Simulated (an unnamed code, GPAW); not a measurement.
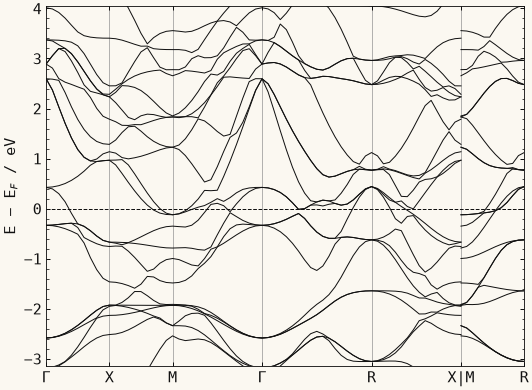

Band structure. Energies are counted from the Fermi level.

Question: Which of these calculations gave it?
A. Ti3Ni, space group Pm-3m, 4 atoms in the cell (cubic a = 3.935 Å); PBEsol
B. WS2, space group R3m, 3 atoms in the primitive cell (a = 3.158 Å, c = 18.490 Å (hexagonal axes)); LDA
C. rocksalt RbBr, space group Fm-3m (No. 225), 2 atoms in the primitive cell (cubic a = 6.854 Å); PBEsol

Answer: A. A metal: bands cross the Fermi level along this path. At Γ the nearest levels lie 0.33 eV below and 0.42 eV above the Fermi level. A simple cubic lattice: the path Γ–X–M–Γ–R–X|M–R runs through the special points of its Brillouin zone.

Method: PBEsol, PAW data sets generated in the run's folder for this functional, collinear spin, ferromagnetic start that ends with little or no moment, no spin-orbit coupling, 6×6×6 k mesh, 600 eV cutoff, Fermi-Dirac smearing of 0.05 eV (GPAW 26.7.0).

The k mesh is thin for a metal, so its Fermi level is uncertain. The cell is at −5 GPa in this functional. The cell comes from a database of computed structures, and whether it is the stable form of this composition wasn't checked. Bands are joined in order of energy, so crossings between the computed points show as kinks or gaps.

Wall times: PBEsol band structure in the unnamed code (2 atoms), 5.6 s on one thread of Intel Xeon Platinum 8488C (Sapphire Rapids); LDA band structure in the unnamed code (3 atoms), 53 s on 2 threads of Arm Neoverse V2. Each time covers all that its run computed. The hosts were shared with other jobs. One program was a development build of the unnamed code.
